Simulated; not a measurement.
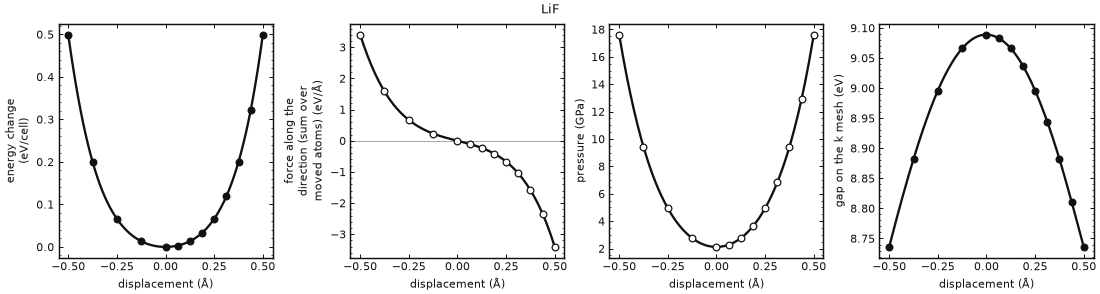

The picture above shows the energy change, force along the direction (sum over moved atoms), pressure and gap on the k mesh against displacement for LiF, space group Fm-3m (No. 225).

The given structure:
```yaml
crystal:
  lattice:
    - [0.00000, 2.01400, 2.01400]
    - [2.01400, 0.00000, 2.01400]
    - [2.01400, 2.01400, 0.00000]
  atoms:
    - { symbol: Li, position: [0.00000, 0.00000, 0.00000] }
    - { symbol: F, position: [0.50000, 0.50000, 0.50000] }
```

Calculation: all atoms of one element of a crystal moved along a line, all else fixed, by plane-wave density functional theory with PAW datasets, free energies less that of the undisturbed cell, pressure positive in compression; scalar-relativistic. Level: PBE, no spin polarisation.

- wave cutoff: 420 eV
- k mesh: 10×10×10
- occupations: Gaussian
- smearing width: 0.05 eV
- k shift: (0, 0, 0) (mesh steps)
- start: as given
- moved element: Li
- direction: (0, 0, −1) (Cartesian unit vector)

The points at displacement −0.375, −0.125, 0.25 and 0.5 follow from computed ones by symmetry.

Does the undistorted structure sit at the bottom of the curve?

Answer. Yes: the energy rises on both sides of the starting structure, which is therefore a minimum along this path.

How does the force along the direction (sum over moved atoms) vary with displacement?

Answer. It falls from 3.41 eV/Å at displacement −0.5000 Å to −3.41 eV/Å at 0.5000 Å, and changes sign near 0.00 Å.

Keep in mind: reference crystal is not relaxed.

Cost: 9 of the runs behind this (PBE single point; inputs of 2 atoms) needed 0.7 to 2.2 s of wall time each (median 1.6 s), on one thread of Arm Neoverse V1. Launch command: `dft run input.yaml --threads 1 --pin off --max-ram 2560MiB --backend cpu --events-out ev --progress --plain --runs-dir out`. The hosts were shared, and the program was a development build.
